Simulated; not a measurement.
# LiZr4O8 (charge +1): geometry relaxation (part 2 of 2)

Continued. System: LiZr4O8 (defect cell, 13 atoms in the cell, total charge +1). Method: DFT PBE, scalar-relativistic, plane waves, PAW, PAW set soft_1, no spin polarisation; cutoff 420 eV, 4×4×4 k-mesh, Gaussian smearing of 0.05 eV. The structure derives from an entry of the Crystallography Open Database.

Output, continued:
```
--- Stress (GPa, compression-positive) ---
       15.227545       0.000000       0.000000
        0.000000      15.089910       0.000000
        0.000000       0.000000       8.961961
  P = ⅓ Tr σ = 13.0931 GPa (130.931 kbar)
--- Band table (eV; the first three rows and the last of 21) ---
  k-point 0: bands = ["-36.4572", "-36.3088", "-36.2770", "-35.8209", "-32.0779", "-14.8880", "-14.8867", "-14.8581", "-14.4527", "-14.4525", "-14.3549", "-14.3235", "-14.3235", "-14.3196", "-14.0132", "-14.0086", "-14.0074", "-6.3928", "-5.1666", "-5.0744", "-5.0702", "-4.5704", "-4.4011", "-4.3982", "-4.3447", "6.1381", "6.2237", "6.3940", "6.6131", "6.7639", "6.7668", "8.1936", "8.2665", "8.2680", "8.4799", "8.6744", "8.6747", "9.8496", "9.8631", "10.0146", "10.0870", "10.1003", "10.1798", "10.1837", "10.3023", "10.6321", "10.7733", "10.8510", "10.8532", "15.0945", "15.4824", "15.9127", "16.2115", "16.3448", "16.5761", "16.7891", "16.9004", "17.3203", "17.3276", "17.3370", "18.0176", "18.0237"]
  k-point 1: bands = ["-36.4557", "-36.3098", "-36.2770", "-35.8211", "-32.0787", "-14.8355", "-14.8344", "-14.7836", "-14.5089", "-14.5081", "-14.4048", "-14.3207", "-14.3162", "-14.3160", "-14.0541", "-14.0198", "-14.0188", "-6.1606", "-5.1585", "-5.0030", "-4.9988", "-4.7812", "-4.4621", "-4.4591", "-4.4223", "6.1936", "6.5084", "6.8412", "6.9083", "6.9110", "7.1829", "7.7989", "8.0435", "8.0473", "8.1088", "8.6378", "8.6454", "9.4781", "9.7657", "9.7812", "9.8104", "9.8178", "10.2693", "10.2952", "10.2957", "10.6297", "10.7545", "10.9085", "10.9106", "15.2835", "15.5805", "15.8887", "16.2128", "16.3040", "16.5495", "16.7382", "16.8369", "17.3788", "17.3861", "17.8422", "17.8464", "18.1418"]
  k-point 2: bands = ["-36.4542", "-36.3108", "-36.2770", "-35.8214", "-32.0794", "-14.7503", "-14.7499", "-14.6506", "-14.5984", "-14.5967", "-14.5187", "-14.3217", "-14.3077", "-14.3075", "-14.0891", "-14.0314", "-14.0306", "-5.6717", "-5.5102", "-4.9092", "-4.9051", "-4.8379", "-4.5496", "-4.5455", "-4.5424", "6.5886", "6.8905", "7.1844", "7.1865", "7.2450", "7.2678", "7.6040", "7.6086", "7.9265", "8.2085", "8.6361", "8.6474", "8.8704", "8.8805", "9.5083", "9.5106", "9.6653", "10.0677", "10.4695", "10.4735", "10.7761", "10.7875", "10.9871", "10.9885", "15.6612", "15.7448", "15.7929", "16.0956", "16.2184", "16.5686", "16.7488", "16.7929", "17.5221", "17.5289", "17.5983", "17.6030", "18.7392"]
  k-point 20: bands = ["-36.4538", "-36.2927", "-36.2927", "-35.8216", "-32.0851", "-15.0067", "-14.7433", "-14.7416", "-14.7203", "-14.4336", "-14.3357", "-14.2996", "-14.2995", "-14.2564", "-14.0271", "-14.0020", "-14.0007", "-5.6361", "-5.6319", "-5.6026", "-5.1831", "-4.5139", "-4.3911", "-4.3402", "-4.3380", "7.0968", "7.2020", "7.2036", "7.3292", "7.3319", "7.3346", "7.7301", "8.1704", "8.6130", "8.6758", "8.6836", "8.7866", "9.1182", "9.5035", "9.5094", "9.5720", "9.6293", "9.7599", "9.7609", "9.7641", "10.0994", "10.2219", "10.3013", "10.3014", "15.4148", "15.6456", "15.6518", "15.6811", "15.7698", "15.7721", "16.1133", "16.3260", "17.3111", "17.3614", "17.3709", "17.5561", "19.2709"]
--- Relaxed structure (6 steps of the walk, 6 accepted, 0 SCFs on fresh bases) ---
  F+E_penalty+E_count = -21514.00355528 eV   max|allowed force component| = 2.580e-2 eV/Å
  atoms:
    - { symbol: Zr, position: [-8.183161793375713e-36, -8.183161793375713e-36, -0.0020386855944270798] }
    - { symbol: Zr, position: [0.5, 0.5, -0.0020386855944270798] }
    - { symbol: Zr, position: [0.0, 0.5, 0.49765479109676114] }
    - { symbol: Zr, position: [0.5, 0.0, 0.4985088421571524] }
    - { symbol: O, position: [0.7837480573496761, 0.2837480573496761, 0.1922747778094528] }
    - { symbol: O, position: [0.216251942650324, 0.716251942650324, 0.1922747778094528] }
    - { symbol: O, position: [0.2648136596911602, 0.7648136596911602, 0.7039347120689359] }
    - { symbol: O, position: [0.7351863403088399, 0.2351863403088399, 0.7039347120689359] }
    - { symbol: O, position: [0.7347503704642291, 0.7652496295357709, 0.2921945333127512] }
    - { symbol: O, position: [0.2652496295357709, 0.23475037046422906, 0.2921945333127512] }
    - { symbol: O, position: [0.21695632224846711, 0.2830436777515329, 0.8036472125683698] }
    - { symbol: O, position: [0.7830436777515328, 0.7169563222484672, 0.8036472125683698] }
    - { symbol: Li, position: [1.0, 0.5, -0.0020321677840784884] }
```

Trajectory as extended XYZ (Å, eV, eV/Å), 6 frames, from step=1 to step=6:
```
13
Lattice="3.6208 -3.6208 0.0000 3.6208 3.6208 0.0000 0.0000 0.0000 5.2841" Properties=species:S:1:pos:R:3:forces:R:3 step=1 energy=-21513.50309
Zr    0.0000    0.0000    0.0000    0.0000   0.0000   0.2832
Zr    3.6208    0.0000    0.0000    0.0000   0.0000   0.2832
Zr    1.8104    1.8104    2.6421    0.0000   0.0000  -1.0284
Zr    1.8104   -1.8104    2.6421    0.0000   0.0000  -0.1290
O     3.6208   -1.8104    1.0173    0.8850   0.0000  -0.5134
O     3.6208    1.8104    1.0173   -0.8850   0.0000  -0.5134
O     3.6208    1.8104    3.6593   -0.3998   0.0000   0.4962
O     3.6208   -1.8104    3.6593    0.3998   0.0000   0.4962
O     5.4312    0.0000    1.6248    0.0000  -0.2285  -0.3496
O     1.8104    0.0000    1.6248    0.0000   0.2285  -0.3496
O     1.8104    0.0000    4.2669    0.0000   0.8892   0.3720
O     5.4312    0.0000    4.2669    0.0000  -0.8892   0.3720
Li    5.4312   -1.8104   -0.1366    0.0000   0.0000   0.5802
13
Lattice="3.6208 -3.6208 0.0000 3.6208 3.6208 0.0000 0.0000 0.0000 5.2841" Properties=species:S:1:pos:R:3:forces:R:3 step=2 energy=-21513.71417
Zr    0.0000    0.0000    0.0100    0.0000   0.0000  -0.3372
Zr    3.6208    0.0000    0.0100    0.0000   0.0000  -0.3372
Zr    1.8104    1.8104    2.5888    0.0000   0.0000   0.5067
Zr    1.8104   -1.8104    2.6501    0.0000   0.0000   0.2857
O     3.6834   -1.8104    0.9991    0.4943   0.0000   0.0302
O     3.5582    1.8104    0.9991   -0.4943   0.0000   0.0302
O     3.5932    1.8104    3.6815    0.7755   0.0000  -0.1655
O     3.6484   -1.8104    3.6815   -0.7755   0.0000  -0.1655
O     5.4312    0.0077    1.5891    0.0000   0.4688   0.1139
O     1.8104   -0.0077    1.5891    0.0000  -0.4688   0.1139
O     1.8104    0.0750    4.2845    0.0000   0.1002  -0.0157
O     5.4312   -0.0750    4.2845    0.0000  -0.1002  -0.0157
Li    5.4312   -1.8104   -0.0831    0.0000   0.0000  -0.0435
13
Lattice="3.6208 -3.6208 0.0000 3.6208 3.6208 0.0000 0.0000 0.0000 5.2841" Properties=species:S:1:pos:R:3:forces:R:3 step=3 energy=-21513.80473
Zr    0.0000    0.0000    0.0031    0.0000   0.0000  -0.1751
Zr    3.6208    0.0000    0.0031    0.0000   0.0000  -0.1751
Zr    1.8104    1.8104    2.6069    0.0000   0.0000   0.1497
Zr    1.8104   -1.8104    2.6447    0.0000   0.0000   0.2432
O     3.7392   -1.8104    0.9914    0.2062   0.0000   0.0464
O     3.5024    1.8104    0.9914   -0.2062   0.0000   0.0464
O     3.6161    1.8104    3.6828    0.6617   0.0000  -0.1919
O     3.6255   -1.8104    3.6828   -0.6617   0.0000  -0.1919
O     5.4312    0.0126    1.5920    0.0000   0.7388   0.1394
O     1.8104   -0.0126    1.5920    0.0000  -0.7388   0.1394
O     1.8104    0.0917    4.2845    0.0000   0.1607  -0.0587
O     5.4312   -0.0917    4.2845    0.0000  -0.1607  -0.0587
Li    5.4312   -1.8104   -0.0752    0.0000   0.0000   0.0877
13
Lattice="3.6208 -3.6208 0.0000 3.6208 3.6208 0.0000 0.0000 0.0000 5.2841" Properties=species:S:1:pos:R:3:forces:R:3 step=4 energy=-21513.97952
Zr    0.0000    0.0000   -0.0047    0.0000   0.0000  -0.0133
Zr    3.6208    0.0000   -0.0047    0.0000   0.0000  -0.0133
Zr    1.8104    1.8104    2.6258    0.0000   0.0000  -0.0308
Zr    1.8104   -1.8104    2.6486    0.0000   0.0000  -0.0445
O     3.8627   -1.8104    1.0255    0.2774   0.0000  -0.0847
O     3.3789    1.8104    1.0255   -0.2774   0.0000  -0.0847
O     3.7382    1.8104    3.7234   -0.4591   0.0000   0.1893
O     3.5034   -1.8104    3.7234    0.4591   0.0000   0.1893
O     5.4312    0.1366    1.5397    0.0000  -0.4773  -0.1344
O     1.8104   -0.1366    1.5397    0.0000   0.4773  -0.1344
O     1.8104    0.2202    4.2371    0.0000   0.2832   0.0576
O     5.4312   -0.2202    4.2371    0.0000  -0.2832   0.0576
Li    5.4312   -1.8104   -0.0322    0.0000   0.0000   0.0461
13
Lattice="3.6208 -3.6208 0.0000 3.6208 3.6208 0.0000 0.0000 0.0000 5.2841" Properties=species:S:1:pos:R:3:forces:R:3 step=5 energy=-21514.00355
Zr    0.0000    0.0000   -0.0108    0.0000   0.0000   0.0055
Zr    3.6208    0.0000   -0.0108    0.0000   0.0000   0.0055
Zr    1.8104    1.8104    2.6297    0.0000   0.0000   0.0240
Zr    1.8104   -1.8104    2.6342    0.0000   0.0000  -0.0026
O     3.8652   -1.8104    1.0160   -0.0151   0.0000  -0.0018
O     3.3764    1.8104    1.0160    0.0151   0.0000  -0.0018
O     3.7281    1.8104    3.7197    0.0000   0.0000   0.0074
O     3.5135   -1.8104    3.7197    0.0000   0.0000   0.0074
O     5.4312    0.1104    1.5440    0.0000  -0.0039  -0.0082
O     1.8104   -0.1104    1.5440    0.0000   0.0039  -0.0082
O     1.8104    0.2393    4.2466    0.0000   0.0060  -0.0007
O     5.4312   -0.2393    4.2466    0.0000  -0.0060  -0.0007
Li    5.4312   -1.8104   -0.0107    0.0000   0.0000  -0.0255
13
Lattice="3.6208 -3.6208 0.0000 3.6208 3.6208 0.0000 0.0000 0.0000 5.2841" Properties=species:S:1:pos:R:3:forces:R:3 step=6 energy=-21514.00355
Zr    0.0000    0.0000   -0.0108    0.0000   0.0000   0.0054
Zr    3.6208    0.0000   -0.0108    0.0000   0.0000   0.0054
Zr    1.8104    1.8104    2.6297    0.0000   0.0000   0.0241
Zr    1.8104   -1.8104    2.6342    0.0000   0.0000  -0.0027
O     3.8652   -1.8104    1.0160   -0.0153   0.0000  -0.0018
O     3.3764    1.8104    1.0160    0.0153   0.0000  -0.0018
O     3.7281    1.8104    3.7197   -0.0002   0.0000   0.0076
O     3.5135   -1.8104    3.7197    0.0002   0.0000   0.0076
O     5.4312    0.1104    1.5440    0.0000  -0.0040  -0.0082
O     1.8104   -0.1104    1.5440    0.0000   0.0040  -0.0082
O     1.8104    0.2393    4.2466    0.0000   0.0060  -0.0008
O     5.4312   -0.2393    4.2466    0.0000  -0.0060  -0.0008
Li    5.4312   -1.8104   -0.0107    0.0000   0.0000  -0.0258
```

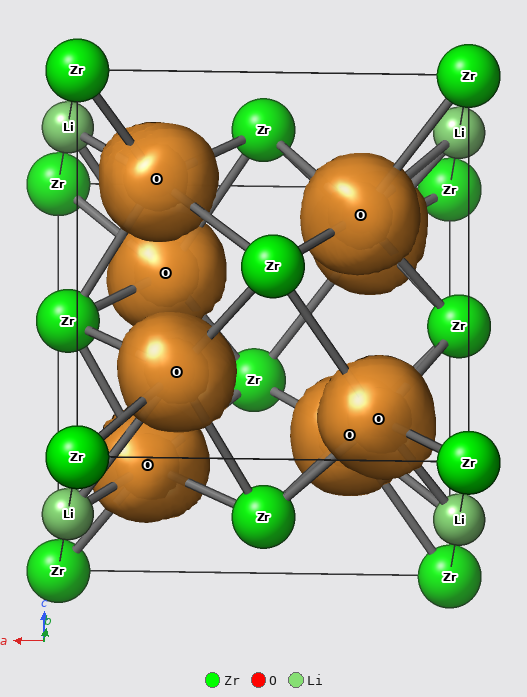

**Figure 1.** Isosurface of the electron localisation function at 0.75 (orange), seen at an oblique angle. Only the valence region is drawn (cores and ρ < 0.01 e/Å³ removed). Sticks mark near contacts. The outline is the calculation cell. Values along the shortest contacts: Li–O (1.87 Å): the ELF is about 0.60 at the midpoint. Zr–O (2.02 Å): the ELF peaks at about 0.80 in the valence shell of O, 0.6 Å from its nucleus, and drops to about 0.25 between the two atoms. In a PAW calculation such maps are meaningful between the atoms, not at the nuclei.

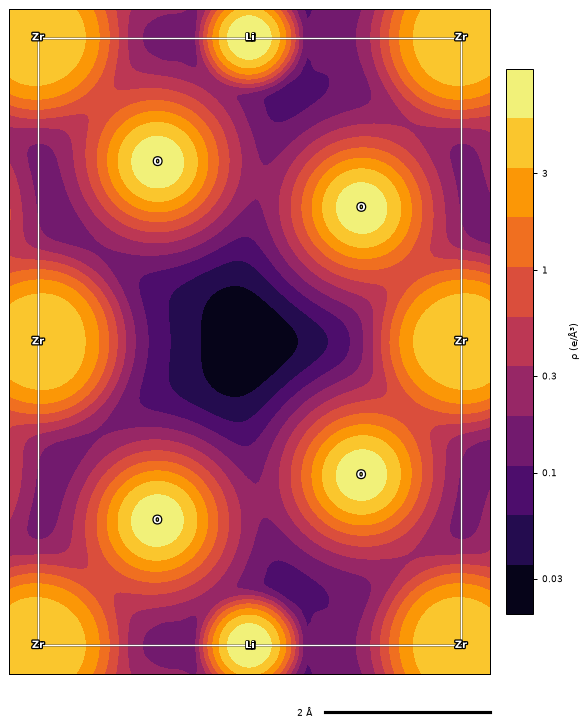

**Figure 2.** Valence electron density on the (101) plane of the calculation cell. Li–O (1.87 Å): the density is about 0.48 e/Å³ at the midpoint. Zr–O (2.02 Å): ρ at the midpoint is about 0.83 e/Å³. Zr–O (2.10 Å): the density is about 0.69 e/Å³ at the midpoint. Away from the nuclei the density in this plane falls to 0.02 e/Å³ at its lowest.

This output came from the following input.

The input:
```yaml
crystal:
  lattice:
    - [3.6208121262, -3.6208121262, 0.0]
    - [3.6208121262, 3.6208121262, 0.0]
    - [0.0, 0.0, 5.2841454214]
  atoms:
    - { symbol: Zr, position: [0.0, 0.0, 0.0] }
    - { symbol: Zr, position: [0.5, 0.5, 0.0] }
    - { symbol: Zr, position: [0.0, 0.5, 0.5] }
    - { symbol: Zr, position: [0.5, 0.0, 0.5] }
    - { symbol: O, position: [0.75, 0.25, 0.1925101008] }
    - { symbol: O, position: [0.25, 0.75, 0.1925101008] }
    - { symbol: O, position: [0.25, 0.75, 0.6925101008] }
    - { symbol: O, position: [0.75, 0.25, 0.6925101008] }
    - { symbol: O, position: [0.75, 0.75, 0.3074898992] }
    - { symbol: O, position: [0.25, 0.25, 0.3074898992] }
    - { symbol: O, position: [0.25, 0.25, 0.8074898992] }
    - { symbol: O, position: [0.75, 0.75, 0.8074898992] }
    - { symbol: Li, position: [1.0, 0.5, -0.0258434342] }
total_charge: 1
basis:
  ecutwfc: 420
kpoints:
  mp_grid: { grid: [4, 4, 4] }
hamiltonian:
  xc: pbe
  pseudopotentials: { kind: paw, paw: { folder: soft_1 } }
scf:
  occupations: { method: gaussian, width: 0.05 }
output:
  forces: true
  stress: true
  eigenvalues: true
  write_density: true
  write_potential: true
  elf: true
  volumetric_format: npy
relax:
  adjacent_minimum: "off"
  f_tol: 0.03
  max_steps: 40
```

Launched with:
```bash
dft run input.yaml --threads 4 --pin off --max-ram 8192MiB --backend cpu --events-out ev --progress --plain --runs-dir out
```

Summary:

| quantity | value |
| --- | --- |
| outcome | converged |
| electrons treated | 98 |
| free energy | −21514.0036 eV |
| Fermi energy | 13.042 eV |
| gap on the k-point mesh | 4.10 eV |
| pressure | 13.09 GPa |
| final volume | 138.55 Å³ |
| largest force (length of the vector) at the end | 0.026 eV/Å |
| hardware | 4 threads of Intel Xeon (Granite Rapids), 32 GiB of memory available, shared host |
| wall time | 23 s (CPU time 84 s) |
| peak memory | 0.61 GiB |

The program warns: the SCF threshold is looser than advised for the printed stress.
